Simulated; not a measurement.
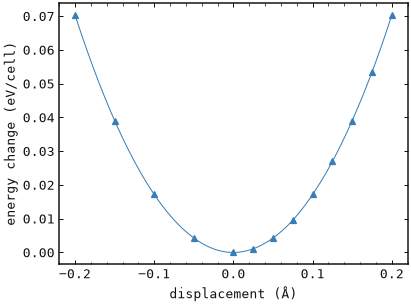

The picture above shows the energy change against displacement.

Method: all atoms of one element of a crystal moved along a line, all else fixed, by plane-wave density functional theory with PAW datasets, free energies less that of the undisturbed cell, pressure positive in compression; scalar-relativistic. Level: PBEsol, no spin polarisation.

For which of these solids was it computed?
A. YN, Fm-3m (No. 225), 14.5 Å³/atom, moved element Y, direction [0.70711, -0.70711, 0.0]
B. YRh, Pm-3m (No. 221), 19.8 Å³/atom, moved element Y, direction [0.70711, -0.70711, 0.0]
C. Na₂S, Fm-3m (No. 225), 23.2 Å³/atom, moved element Na, direction [0.57735, 0.57735, 0.57735]

B, YRh: energy change from 0.0000 eV/cell to 0.0704 eV/cell. The others give: YN, energy change from 0.0000 eV/cell to 0.0080 eV/cell; Na₂S, energy change from 0.0000 eV/cell to 0.4480 eV/cell.

For Na₂S, limits of the calculation: reference crystal is not relaxed.

For YN, limits of the calculation: reference crystal is not relaxed.

For YRh, limits of the calculation: reference crystal is not relaxed.

Run times: 27 of the runs behind this (PBEsol single point; inputs of 2 to 3 atoms) took 1.6 to 40 s of wall time each (median 6.7 s), on one thread of Arm Neoverse V1 or Arm Neoverse V2. The hosts were shared, so the times are rough. The program was a development build.
